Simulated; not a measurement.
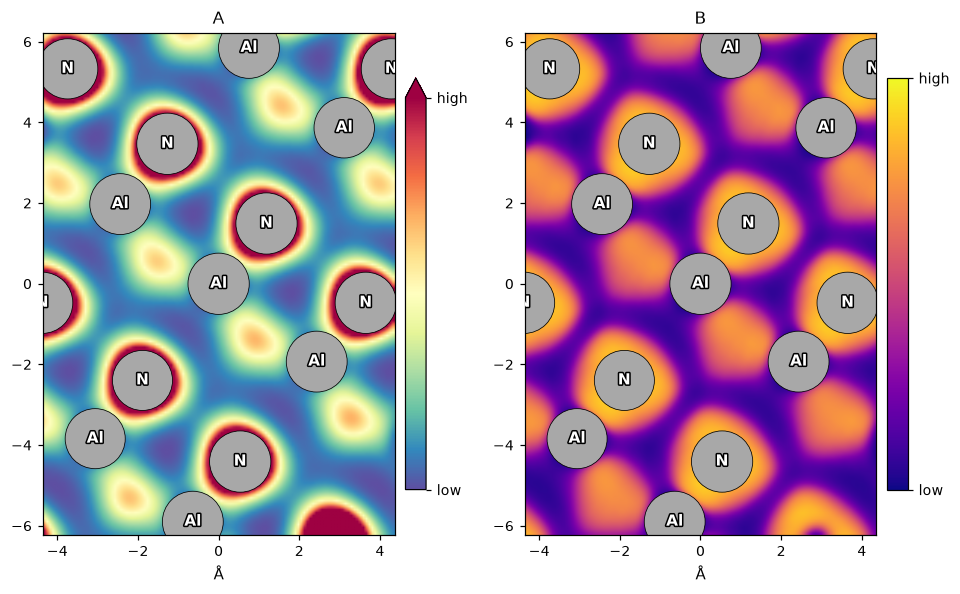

Al₂₄BN₂₄ (cell with a defect): 2 fields on the (11̄0) plane of the calculation cell, with unlabelled colour scales. Grey discs cover the atomic cores.

Spin-polarised.

These are results of DFT PBE, scalar-relativistic, plane waves, PAW, not measurements.

> Match the panels to the quantities (electron localisation function and valence pseudo-density).

Panel A: valence pseudo-density. Panel B: electron localisation function. From the grid: Al–N (1.87 Å): ρ is about 0.7 e/Å³ halfway; the ELF peaks at about 0.90 between the atoms: a shared but strongly polarised pair. Al–N (1.91 Å): ρ at the midpoint is about 0.66 e/Å³; the ELF peaks at about 0.90 between the atoms, as expected for a shared but strongly polarised pair.

Timing: a run of the PBE relaxation behind this (49 atoms in its input) took 2.2 min on 4 threads of Arm Neoverse V1, with a peak memory of 1.6 GiB. The host was shared, and the program was a development build.
